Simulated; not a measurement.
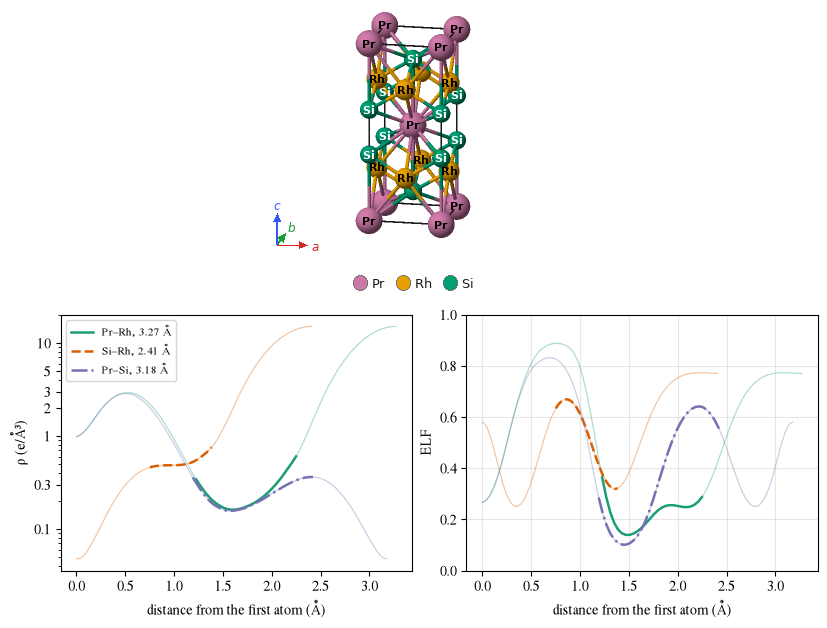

The picture shows: PrSi2Rh2. Valence pseudo-density and electron localisation function along straight lines between neighbouring atoms. Thin, pale parts lie inside the atomic spheres. The structure is drawn too.

Space group I4/mmm; a cell that goes back to a database of computed crystals (as listed there, or changed since), not necessarily the ambient phase; the SCF solution may not be the lowest one; no Hubbard U on the f states and no spin–orbit coupling; spin-polarised.

The calculation used an electronic-structure code, Kohn-Sham DFT of a periodic cell, PBE, built-in PAW.

The density is the valence pseudo-density of a PAW calculation; it isn't the true density close to the nuclei.

> What can be read from the curves?

Pr–Rh (3.27 Å): ρ is about 0.16 e/Å³ halfway; the ELF is about 0.15 at the midpoint: no localised pair shows between them.
Si–Rh (2.41 Å): the density is about 0.53 e/Å³ at the midpoint; the ELF peaks at about 0.65 in the valence shell of Si, 0.9 Å from its nucleus, and is about 0.40 at the midpoint.
Pr–Si (3.18 Å): the density is about 0.16 e/Å³ at the midpoint; the ELF peaks at about 0.65 in the valence shell of Si, 1.0 Å from its nucleus, and drops to about 0.10 between the two atoms.

Run time: the PBE single point behind this (5 atoms in its input) took 25 s (wall time) on 2 threads of Intel Xeon 6975P-C (Granite Rapids), with a peak memory of 0.7 GiB. Launch command: `dft run input.yaml --threads 2 --pin off --max-ram 5632MiB --backend cpu --events-out ev --progress --plain --runs-dir out`. The host was shared, and the program was a development build.
